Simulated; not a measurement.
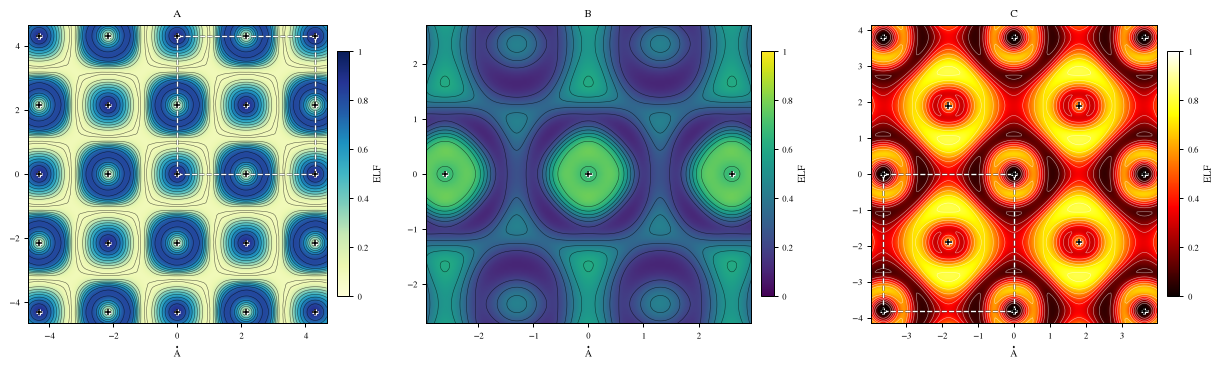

The electron localisation function of 3 systems, each on a plane through atoms (crosses mark nuclei in the plane).

The calculation used an electronic-structure code, Kohn-Sham DFT of a periodic cell, PBEsol, built-in PAW.

System 1: TiSi, the (010) plane of the conventional cell. Space group Cmmm; a cell that goes back to a database of computed crystals (as listed there, or changed since), not necessarily the ambient phase; computed pressure about −4 GPa in this cell.

```cif
data_structure
_symmetry_space_group_name_H-M 'P 1'
_symmetry_Int_Tables_number 1
_cell_length_a 3.6324
_cell_length_b 4.2352
_cell_length_c 3.8039
_cell_angle_alpha 90.000
_cell_angle_beta 90.000
_cell_angle_gamma 90.000
_cell_volume 58.52
loop_
_atom_site_label
_atom_site_type_symbol
_atom_site_fract_x
_atom_site_fract_y
_atom_site_fract_z
_atom_site_occupancy
Ti1 Ti 0.00000 0.50000 0.00000 1
Ti2 Ti 0.50000 0.00000 0.00000 1
Si1 Si 0.00000 0.00000 0.50000 1
Si2 Si 0.50000 0.50000 0.50000 1
```

System 2: FeO, the (001) plane of the conventional cell. Space group Fm-3m; computed pressure about −9 GPa in this cell; spin-polarised.

```cif
data_structure
_symmetry_space_group_name_H-M 'P 1'
_symmetry_Int_Tables_number 1
_cell_length_a 4.3108
_cell_length_b 4.3108
_cell_length_c 4.3108
_cell_angle_alpha 90.000
_cell_angle_beta 90.000
_cell_angle_gamma 90.000
_cell_volume 80.11
loop_
_atom_site_label
_atom_site_type_symbol
_atom_site_fract_x
_atom_site_fract_y
_atom_site_fract_z
_atom_site_occupancy
Fe1 Fe 0.00000 0.00000 0.00000 1
Fe2 Fe 0.50000 0.50000 0.00000 1
Fe3 Fe 0.50000 0.00000 0.50000 1
Fe4 Fe 0.00000 0.50000 0.50000 1
O1 O 0.50000 0.00000 0.00000 1
O2 O 0.00000 0.50000 0.00000 1
O3 O 0.00000 0.00000 0.50000 1
O4 O 0.50000 0.50000 0.50000 1
```

System 3: V, the (100) plane of the conventional cell. Space group P6₃/mmc; a cell that goes back to a database of computed crystals (as listed there, or changed since), not necessarily the ambient phase; computed pressure about −7 GPa in this cell; the program warned that no starting moments were given; spin-polarised, but the moments vanished.

```yaml
crystal:
  lattice:
    - [2.60429, 0.00000, 0.00000]
    - [-1.30215, 2.25538, 0.00000]
    - [0.00000, 0.00000, 4.72334]
  atoms:
    - { symbol: V, position: [0.33333, 0.66667, 0.25000] }
    - { symbol: V, position: [0.66667, 0.33333, 0.75000] }
```

Which map belongs to which system?

Answer. Panel A is system 2, FeO: the plane holds Fe and O. Fe–O (2.16 Å): the ELF peaks at about 0.80 in the valence shell of O, 0.6 Å from its nucleus, and is about 0.15 at the midpoint; no localised pair shows between them. Panel B is system 3, V: the plane holds V. V–V (2.60 Å): the ELF is about 0.25 at the midpoint: no shared electron pair shows on this line. Panel C is system 1, TiSi: the plane holds Ti and Si. Ti–Si (2.63 Å): the ELF peaks at about 0.75 in the valence shell of Si, 0.9 Å from its nucleus, and is about 0.40 at the midpoint.

Time and hardware: 3 timed runs behind this (inputs of 2 atoms) took 1.3 to 4.7 s of wall time each, on 1 to 2 threads of Arm Neoverse V1 or Intel Xeon at 2.3 GHz. Launch command of the longest: `dft run input.yaml --threads 1 --pin off --max-ram 3584MiB --backend cpu --events-out ev --progress --plain --runs-dir out`. The hosts were shared, so the times are rough. The program was a development build.
